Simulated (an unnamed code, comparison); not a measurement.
System: CuMnAs (orthorhombic), space group Pnma (No. 62).

Method: density functional and related methods for the ideal system with static nuclei, beside a published experiment (unnamed code).

method r2SCAN; wave cutoff 500 eV; k mesh 6x10x6.

The measurement: bulk crystal.

Predict the comparison of calculated and measured values of the lattice constant. The cases: a; b; c.

The mean deviation, computed less measured, is −0.047 Å and the mean absolute deviation 0.047 Å; every computed value is too low. The largest miss is that of c: 7.220 computed against 7.304 Å measured. The values, computed (measured): a 6.554 (6.591); b 3.846 (3.866); c 7.220 (7.304).

```tsv
value	computed lattice constant (Å)	measured
a	6.554	6.591
b	3.846	3.866
c	7.220	7.304
```

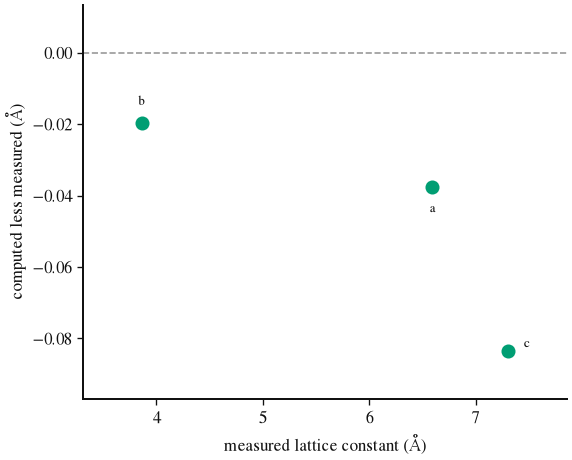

The deviations are plotted against the measured values.

Caveats: measured value quoted from an earlier experiment; about the measurement of a: literature value quoted in a comparison table; same axis of the same Pnma cell, with matching setting; measured value is from the literature, temperature not given; about the measurement of b: literature value quoted in a comparison table; same short axis of the same Pnma cell, with matching setting; measured value is from the literature, temperature not given; about the measurement of c: literature value quoted in a comparison table; same long axis of the same Pnma cell, with matching setting; measured value is from the literature, temperature not given.

Notes kept with the whole set of runs made for this paper; some concern runs or levels that aren't shown here:
- the PBE run may lie on a higher electronic state than the lowest, so its differences and fits are less sure
- the r2SCAN run may lie on a higher electronic state than the lowest, so its differences and fits are less sure
- Runs in an order other than the parallel one start from the cell relaxed with parallel moments.
- Several PBE runs start on purpose from the saved state of the run before and warn of a different spin seed; their moments stay within 0.005 μB of the ground state's.
- Several r2SCAN runs start on purpose from the saved state of the run before and warn of a different spin seed; their moments stay within 0.005 μB of the ground state's.
- the start cell is a database cell that was itself relaxed by computation, not a measured one; it is no yardstick for the cells computed here.

Wall time of the runs with 12 atoms in the input, where recorded: PBE cell relaxation, 5.6 min on 8 threads of AMD EPYC 9R14 (Zen 4); r2SCAN cell relaxation, 12 min on 8 threads of Intel Xeon Platinum 8259CL (Skylake/Cascade Lake). Launch command: `dft run input.yaml --threads 8 --pin off --max-ram 22528MiB --backend cpu --events-out ev --progress --plain --runs-dir out`. Each time covers all that its run computed. The hosts were shared with other jobs. The unnamed code was a development build.
